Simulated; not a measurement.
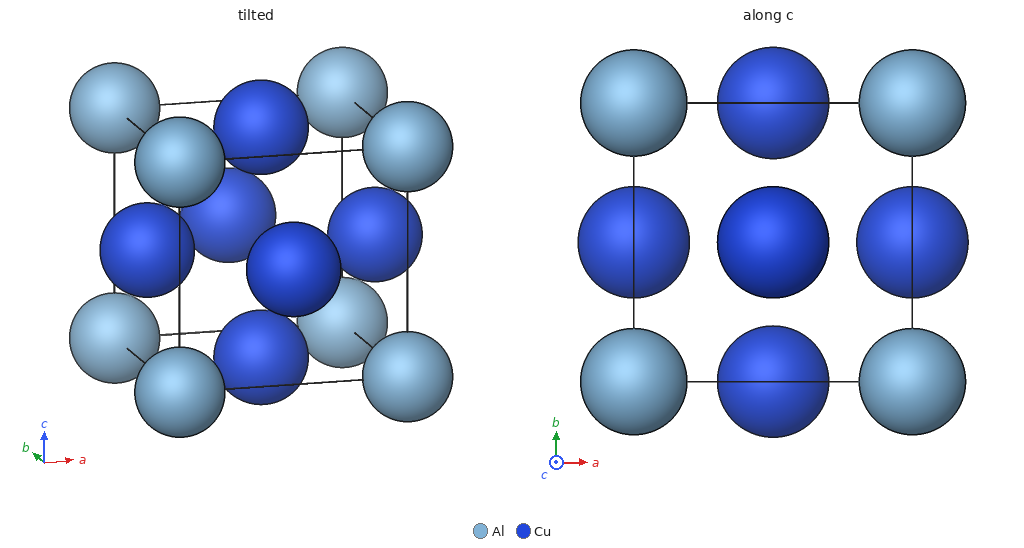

The figure gives a spheres-only picture of the atoms, viewed slightly off an axis and along the c axis. One conventional unit cell is framed, with atoms on its boundary repeated. Cell: a = 3.69 Å, b = 3.69 Å, c = 3.69 Å, α = 90.00°, β = 90.00°, γ = 90.00°.

Its origin is a structure listed in the Materials Project. Earlier steps of the study may have refined or changed the cell and positions. The program was used for an electronic-structure calculation on it.

> Notes on the structure:

The structure is one of AlCu3. The atoms follow space group Pm-3m (No. 221); the Bravais lattice is primitive cubic. Among the common structure types it is Cu₃Au (L1₂) type. It has 4 atoms to the cell (1 Al, 3 Cu). Al is linked to twelve Cu in a cuboctahedral arrangement at about 2.6 Å. Each Cu has eight Cu and four Al in a cuboctahedral arrangement (about 2.6 Å to Cu, 2.6 Å to Al).

Results below were computed with DFT r2SCAN, scalar-relativistic, plane waves, PAW; the settings were an energy cutoff of 500 eV, k-point mesh 12×12×12, Gaussian smearing of 0.1 eV, no spin polarisation.

> Does it come out as a metal, or with a gap?

No gap: in this calculation bands cross the Fermi level.

> How are the electrons shared out in a Bader analysis?

Al +1.47 e; Cu -0.49 e.

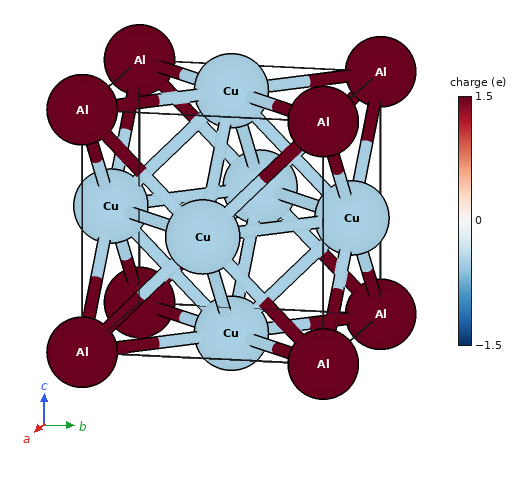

The atoms coloured by those charges. The run's cell of 4 atoms is drawn.

> Do the forces and the stress vanish for this geometry?

No. All forces vanish to within 0.01 eV/Å. The pressure is -5.1 GPa, so the cell would contract.

The r2SCAN single point behind this (4 atoms in its input) took 72 s of wall time on one thread of Intel Xeon Platinum 8259CL (Skylake/Cascade Lake), with a peak memory of 0.67 GiB. Command: `dft run input.yaml --threads 1 --pin off --max-ram 2560MiB --backend cpu --events-out ev --progress --plain --runs-dir out`. The host was shared with other jobs. The program was a development build.
